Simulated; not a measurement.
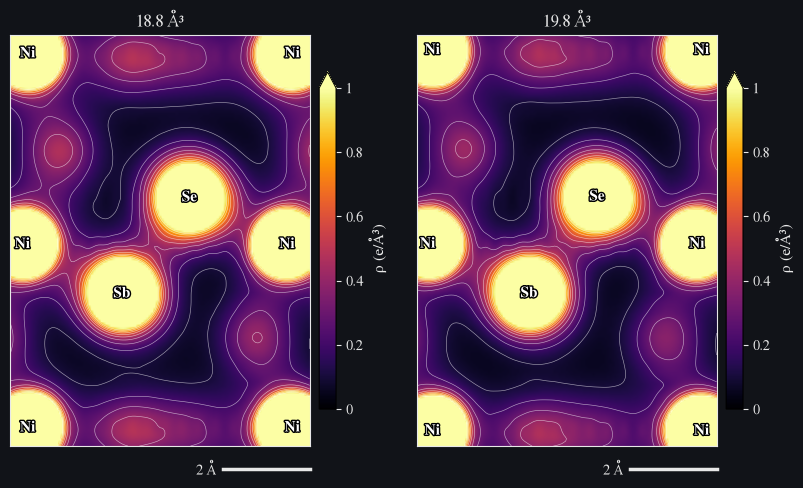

NiSbSe. The valence pseudo-density of cells scaled evenly to different volumes (given per atom above each panel), on the (011) plane of each (indices in the axes of the cell below), at one length scale and on one colour scale.

Computed without spin polarisation.

The calculation used DFT PBE, scalar-relativistic, plane waves, PAW.

In a PAW calculation such maps are meaningful between the atoms, not at the nuclei.

The largest cell:

```yaml
crystal:
  lattice:
    - [6.19276, 0.00000, 0.00000]
    - [0.00000, 6.19276, 0.00000]
    - [0.00000, 0.00000, 6.19276]
  atoms:
    - { symbol: Ni, position: [0.99131, 0.99131, 0.99131] }
    - { symbol: Ni, position: [0.50869, 0.00869, 0.49131] }
    - { symbol: Ni, position: [0.49131, 0.50869, 0.00869] }
    - { symbol: Ni, position: [0.00869, 0.49131, 0.50869] }
    - { symbol: Sb, position: [0.62986, 0.62986, 0.62986] }
    - { symbol: Sb, position: [0.87014, 0.37014, 0.12986] }
    - { symbol: Sb, position: [0.12986, 0.87014, 0.37014] }
    - { symbol: Sb, position: [0.37014, 0.12986, 0.87014] }
    - { symbol: Se, position: [0.37594, 0.37594, 0.37594] }
    - { symbol: Se, position: [0.12406, 0.62406, 0.87594] }
    - { symbol: Se, position: [0.87594, 0.12406, 0.62406] }
    - { symbol: Se, position: [0.62406, 0.87594, 0.12406] }
```

| volume (Å³/atom) | Ni–Se contact in the plane (Å) | ρ at its midpoint (e/Å³) | pressure (GPa) | 
| --- | --- | --- | --- |
| 18.79 | 2.470 | 0.441 | 2.1 | 
| 19.21 | 2.493 | ? | ? | 
| 19.79 | 2.522 | 0.403 | −2.5 | 

**Estimate the missing row, and compare with the calculation.**

Over the known rows ln ρ falls by 1.73 per Å of Ni–Se distance (the line through the two), which gives 0.424 e/Å³ at 2.493 Å; the calculation gives 0.424 e/Å³. For the pressure, a straight line in volume between the neighbouring rows gives 0.2 GPa; the calculation gives 0.0.

Wall times with 12 atoms in the input: PBE relaxation (2 runs), 2 to 2.7 min each; PBE single point, 3.8 min. They ran on 2 threads of Arm Neoverse V2. Launch command: `dft run input.yaml --threads 2 --pin off --max-ram 5120MiB --backend cpu --events-out ev --progress --plain --runs-dir out`. This isn't a like-for-like benchmark. The hosts were shared, so the times are rough. The program was a development build.
